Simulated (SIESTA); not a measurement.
# A series of single points on HfN

System: HfN (Fm-3m, 2 atoms in the cell).
Method: Kohn-Sham DFT of a periodic cell, PBE, PseudoDojo 0.4 standard, converted to PSML, no spin polarisation (SIESTA 5.4.2).

The 7 runs differ only in the geometry, by an even scaling of the cell at fixed fractional positions. The structure derives from an entry of the Crystallography Open Database.

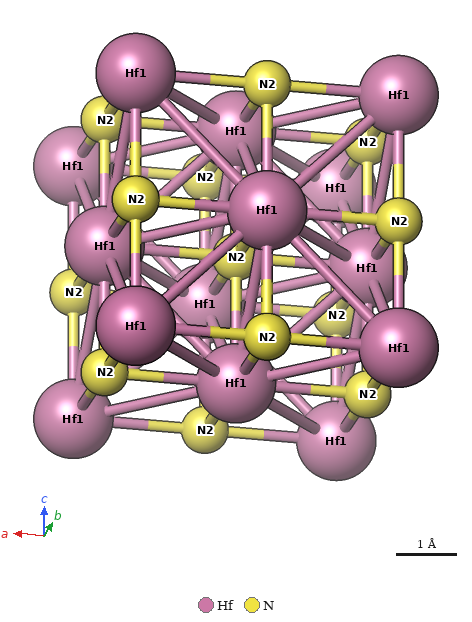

Figure 1. The structure of run 4 (ball-and-stick view of the cell 4 times as large as that of the calculation, set on its symmetry axes, seen at an oblique angle; atoms are numbered from 1 in the order of the input).

**Input file of run 4**
```
SystemName                      HfN
SystemLabel                     HfN
NumberOfSpecies                 2
NumberOfAtoms                   2
%block ChemicalSpeciesLabel
  1  72 Hf
  2   7 N
%endblock ChemicalSpeciesLabel

UseStructFile                   true

%block kgrid.MonkhorstPack
   10   0   0  0.0
    0  10   0  0.0
    0   0  10  0.0
%endblock kgrid.MonkhorstPack
XC.Functional                   GGA
XC.Authors                      PBE
PAO.BasisSize                   DZP
PAO.EnergyShift                 0.002 Ry
Mesh.Cutoff                     800 Ry
OccupationFunction              FD
ElectronicTemperature           0.05 eV
MaxSCFIterations                120
SCF.MustConverge                false
SCF.Mixer.Method                Pulay
SCF.Mixer.Weight                0.25
SCF.Mixer.History               8
SCF.DM.Tolerance                5.0e-05
SCF.H.Tolerance                 1.0e-03 eV
WriteForces                     true
Charge.Mulliken                 end
Charge.Hirshfeld                end
Charge.Voronoi                  end
SaveRho                         true
SaveElectrostaticPotential      true
```

**File HfN.STRUCT_IN of run 4**
```
   0.0000000000     2.2560000000     2.2560000000
   2.2560000000     0.0000000000     2.2560000000
   2.2560000000     2.2560000000     0.0000000000
2
1  72    0.0000000000     0.0000000000     0.0000000000
2   7    0.5000000000     0.5000000000     0.5000000000
```

Command:
```bash
siesta HfN.fdf > HfN.out 2>&1
```

Run 5 has the same physical settings and fractional positions; its lattice vectors (Å) are:
```
   0.000000    2.270941    2.270941
   2.270941    0.000000    2.270941
   2.270941    2.270941    0.000000
```

**Results, with one run withheld**

```csv
run,volume per atom (Å³),"free energy per atom, from the lowest run given (meV)",pressure (GPa)
1,10.793,111.11,33.98
2,11.023,68.38,25.79
3,11.252,36.91,18.29
4,11.482,15.63,11.52
5,11.712,?,?
6,11.941,0.00,−0.26
7,12.171,3.99,−5.20
```

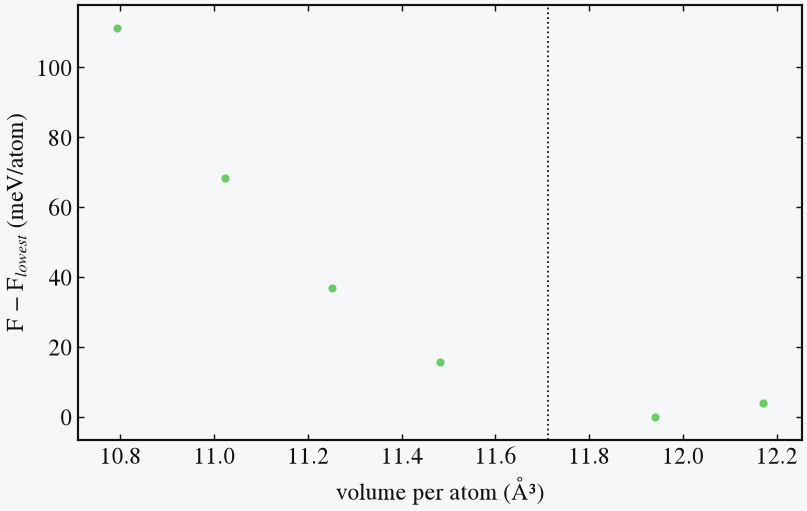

Figure 2. Free energy per atom of the runs given; the dotted line marks run 5.

Estimate the energy of run 5 from the others.

A cubic polynomial in V^(−2/3) (the Birch–Murnaghan form), fitted to the 6 runs given, misses them by at most 0.04 meV per atom. With x = V^(−2/3) − 0.19712 Å⁻², it reads F = 19.909 + 7107.9 x + 6.335e+05 x² − 34458 x³ (meV per atom). At run 5 it gives 3.59 meV per atom, and the run itself gives 3.61. The slope of the fit gives a pressure −dF/dV of 5.35 GPa there, and the run prints 5.39 GPa. The fit has its minimum at 11.932 Å³ per atom, where V d²F/dV² gives 278 GPa: the bulk modulus at this level, since symmetry fixes the shape and the positions.

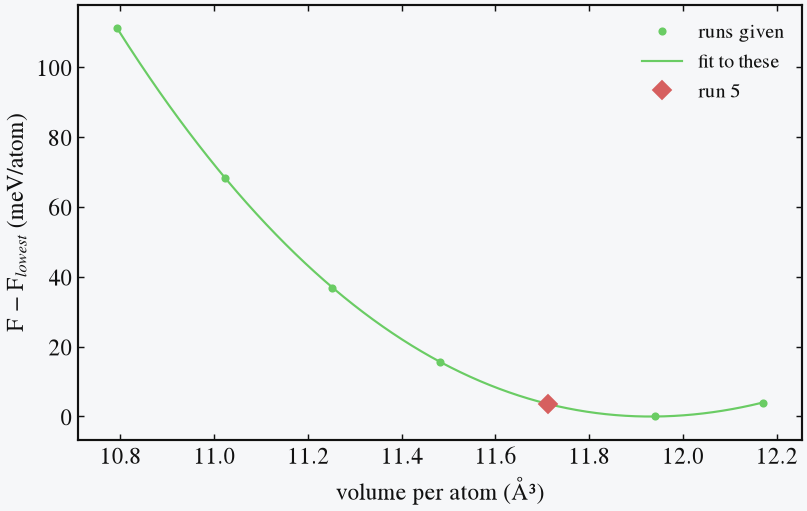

Figure 3. The fit and the withheld run.

**Some lines of the output (run 5)**
```
[...]
outcell: Cell volume (Ang**3)        :     23.4233
stepf: Fermi-Dirac step function
siesta: Etot    =     -1815.274691
siesta: FreeEng =     -1815.277739
        iscf     Eharris(eV)        E_KS(eV)     FreeEng(eV)     dDmax    Ef(eV) dHmax(eV)
siesta: E_KS(eV) =            -1820.2639
siesta: E_KS - E_eggbox =     -1820.2639
siesta: Etot    =     -1820.263909
siesta: FreeEng =     -1820.269594
siesta:         Fermi =      -4.425925
siesta: Cell volume =         23.423266 Ang**3
    Orbital volume contribution        =           2.201811 eV
```

Notes: Spin–orbit coupling is left out, which matters for Hf. The cell holds an odd number of electrons but the run has no spin polarisation. With a small basis of atomic orbitals these values can differ much from converged plane-wave results.

Timing: 7 timed runs behind this (PBE single point; inputs of 2 atoms) took 76 to 88 s of wall time each (median 85 s), on one thread of Arm Neoverse V2. Launch command of the longest: `siesta < HfN.fdf > HfN.out 2>&1`. The hosts were shared, so the times are rough.
